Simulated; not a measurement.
Al₃Cu

The calculation's input:

```
crystal:
  lattice:
    - [4.089043825, 0.0472075365, 0.11772453]
    - [0.0472075365, 4.0530986019, 0.0191106154]
    - [0.11772453, 0.0191106154, 4.0902995533]
  atoms:
    - { symbol: Al, position: [0.0171986246, 0.4539747579, 0.4856249161] }
    - { symbol: Al, position: [0.5214568705, 0.0372156933, 0.559370804] }
    - { symbol: Al, position: [0.466071642, 0.5209344646, -0.0748085382] }
    - { symbol: Cu, position: [-0.0047271372, -0.0121249157, 0.0298128181] }
basis:
  ecutwfc: 420
kpoints:
  mp_grid: { grid: [10, 10, 10] }
hamiltonian:
  xc: pbesol
scf:
  occupations: { method: gaussian, width: 0.1 }
output:
  forces: true
  stress: true
  eigenvalues: true
  write_density: true
  write_potential: true
  elf: true
  volumetric_format: npy
```

Launched as:

```sh
dft run input.yaml --threads 1 --pin off --max-ram 1331MiB --backend cpu --events-out ev --progress --plain --runs-dir out
```

Below, planes, directions and counts refer to the conventional cell (a = 4.05 Å, b = 4.09 Å, c = 4.09 Å, α = 86.70°, β = 89.44°, γ = 88.66°).

Space group P1; a structure from a database of computed crystals, not necessarily the ambient phase; changed on purpose from its base cell (all atoms moved at random, cell strained at random); not relaxed (largest force 1.8 eV/Å); computed pressure about −5 GPa in this cell; computed without spin polarisation.

All numbers below come from DFT PBEsol, scalar-relativistic, plane waves, PAW.

Core electrons are frozen (PAW), and the valence fields are smoothed inside the atomic spheres.

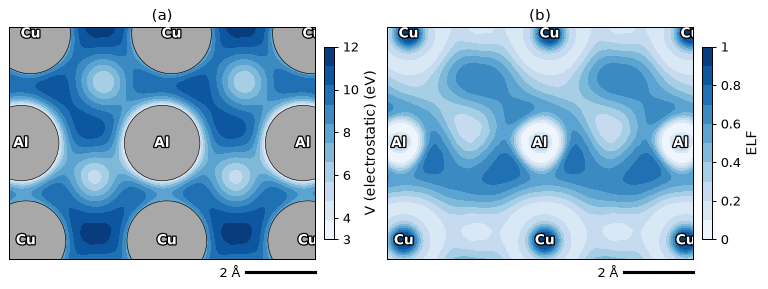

Figure 1. (a) electrostatic potential energy of an electron; (b) ELF on the (011̄) plane of the conventional cell. Grey discs cover the atomic cores in the potential map.

> What do the fields say about this system?

The section cuts through Al and Cu sites. Al–Cu (2.81 Å): the ELF is about 0.40 at the midpoint. The features right at Cu lie inside the PAW spheres, where the map follows smoothed inner orbitals and isn't to be read closely. Outside the cores the potential energy rises away from the atoms and is highest about 1.9 Å from the nearest atoms; its zero is arbitrary.

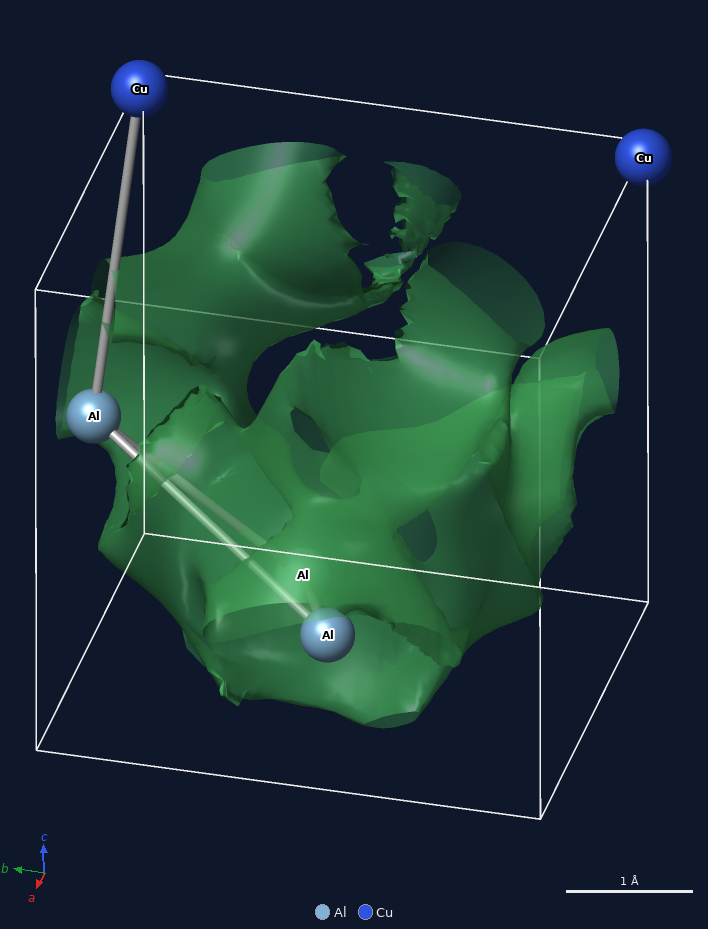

Figure 2. Isosurface of the electron localisation function at 0.55 (green), seen at an oblique angle. Core shells and regions of very low density are left out. Sticks mark near contacts.

> Where are the electrons localised?

The ELF exceeds this value in one network that runs through the whole crystal, counted in one cell of 4 atoms. Any copies at cell faces, edges or corners count once.


Al–Al (2.48 Å): the ELF peaks at about 0.80 between the atoms. Al–Cu (2.67 Å): the ELF is about 0.45 at the midpoint.

> Does the calculation give a band gap?

It has no gap at the Fermi level in this calculation.

Time and hardware: the PBEsol single point behind this (4 atoms in its input) took 32 s (wall time) on one thread (processor not recorded). The program was a development build.
